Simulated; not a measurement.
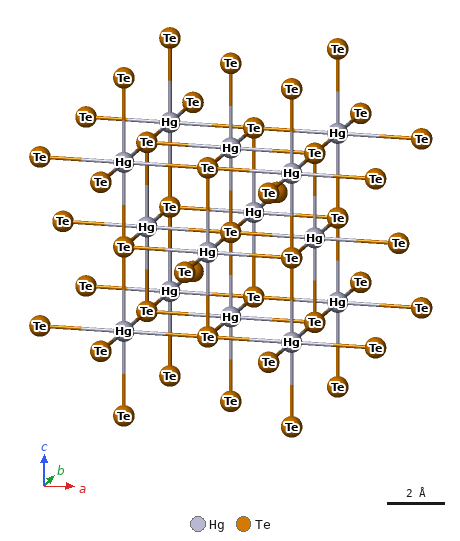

Reference structure: a symmetric starting cell of HgTe. Style: ball-and-stick. Shown: the conventional cell (4 times the calculation's cell), slightly off an axis. Lengths and directions refer to the drawn axes.

The calculation used an electronic-structure code, DFT PBEsol, scalar-relativistic, plane waves, PAW. (plane-wave cutoff 420 eV; k-point mesh 12 × 12 × 12; occupations gaussian; smearing width 0.1 eV; no spin polarisation)

Now this is done to it. The cell is strained by −2.3 % along [1 1 1] and +0.7 % across it (volume −1.0 %), the atoms keeping their fractional coordinates. No relaxation follows. The starting cell wasn't computed here and needn't be at equilibrium, so the pressure needn't be due to the change alone.

What does the calculation give for the changed structure?

The pressure is −3.1 GPa (not all of it need come from the change, since the unchanged cell can be under pressure at this level too). The principal stresses (compression positive) are −2.5 GPa along [1 1 1] and −3.4 GPa across it. All forces vanish by symmetry. Among the bonded contacts that change: Hg–Te 3.077 → 3.067 Å. The space group (tolerance 0.01 Å) goes from Fm-3m (No. 225) to R-3m (No. 166).

Drawn alike, the variant:

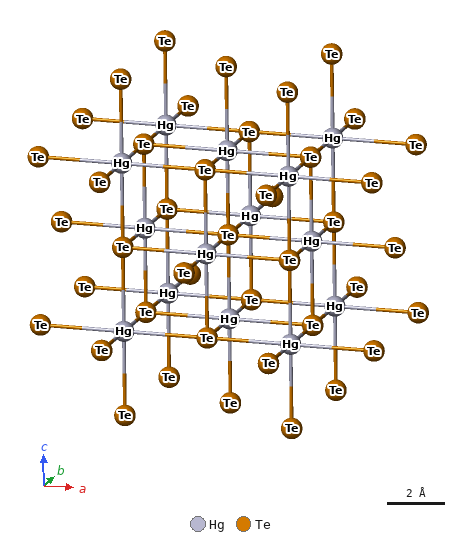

The PBEsol single point behind this (2 atoms in its input) took 27 s of wall time on one thread (processor not recorded). Launch command: `dft run input.yaml --threads 1 --pin off --max-ram 1331MiB --backend cpu --events-out ev --progress --plain --runs-dir out`. The program was a development build.
